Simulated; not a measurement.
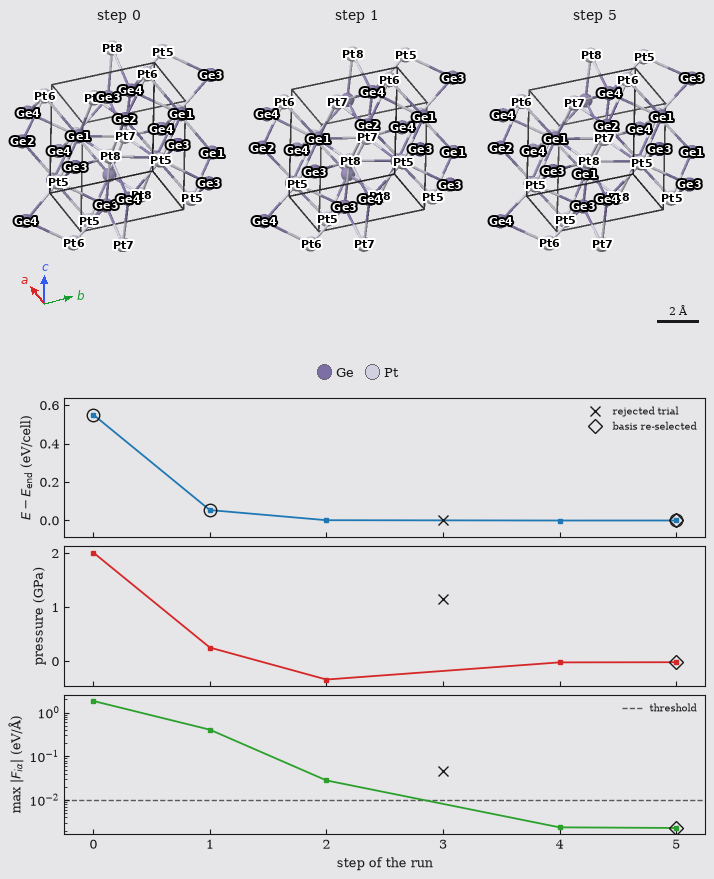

Frames of a relaxation of a crystal of GePt (set up in P1), marked on the history of the run. The picture is a ball-and-stick view of the cell of the calculation, reduced to other axes, seen from a free direction. Lengths and directions refer to the drawn axes.

Case: all atoms moved at random, sigma 0.05 Å for each component, cell strained at random, sigma 0.03; relaxed back.

The calculation used an electronic-structure code, DFT PBEsol, scalar-relativistic, plane waves, PAW. Set-up: plane-wave cutoff 420 eV; k-point mesh 6 × 10 × 6; occupations gaussian; smearing width 0.15 eV; no spin polarisation; cell and atoms relaxed; force threshold 0.01 eV/Å; at most 80 steps.

Q: Describe the path.

A: Ge2 moves most relative to the cell: 0.13 Å roughly along [−3 1 −1]. By element the largest moves are Ge 0.13 Å, Pt 0.11 Å. Cell: a 3.829 → 3.702 Å (−3.3 %), b 5.546 → 5.741 Å (+3.5 %), c 6.123 → 6.091 Å (−0.5 %), α 89.0° → 90.0°, β 86.8° → 90.0°, γ 89.8° → 90.0°. Volume −0.3 %. Some distances before and after: Ge2–Pt5 2.718 → 2.524 Å, Ge1–Pt8 2.306 → 2.487 Å, Ge2–Pt8 2.497 → 2.660 Å, Ge4–Pt8 2.796 → 2.638 Å. Among the angles between lasting bonds that change: Pt6–Ge4–Pt8 112.2° → 119.2°, Ge1–Pt7–Ge3 93.7° → 86.8°, Ge3–Pt8–Ge4 65.3° → 71.4°. The space group (tolerance 0.01 Å) goes from P1 (No. 1) to Pnma (No. 62). The energy falls by 0.551 eV per cell of the calculation in 3 accepted moves (5 points after the start). The largest force component goes from 1.8 to 0.0023 eV/Å. The pressure goes from 2.01 to −0.02 GPa. The line search rejected the trial step at point 3 of the run, counted from 0. At 1 point the geometry stayed and the basis and grid were re-selected for the new cell (energy shift of 0.1 meV per cell of the calculation at most each time). The run took 5 min on 2 threads of Intel(R) Xeon(R) 6975P-C (Granite Rapids), on a shared host, peak memory 1.4 GiB. Energy changes below include the shifts from bases selected anew. From step 0 to 1: Ge and Pt atoms move most (0.10 Å), energy −0.497 eV per cell of the calculation. From step 1 to 5: Ge2 moves most (0.06 Å), volume −0.4 %, energy −54.3 meV per cell of the calculation.

| step | E − E(0), meV/atom | largest force component, eV/Å | pressure, GPa | volume, Å³/atom | note |
| --- | --- | --- | --- | --- | --- |
| 0 | 0.00 | 1.8451 | 2.01 | 16.225 |  |
| 1 | -62.12 | 0.4070 | 0.25 | 16.239 |  |
| 2 | -68.71 | 0.0281 | -0.34 | 16.221 |  |
| 3 | -68.45 | 0.0472 | 1.16 | 16.072 | rejected |
| 4 | -68.91 | 0.0024 | -0.02 | 16.181 |  |
| 5 | -68.90 | 0.0023 | -0.02 | 16.181 | same geometry, new basis |
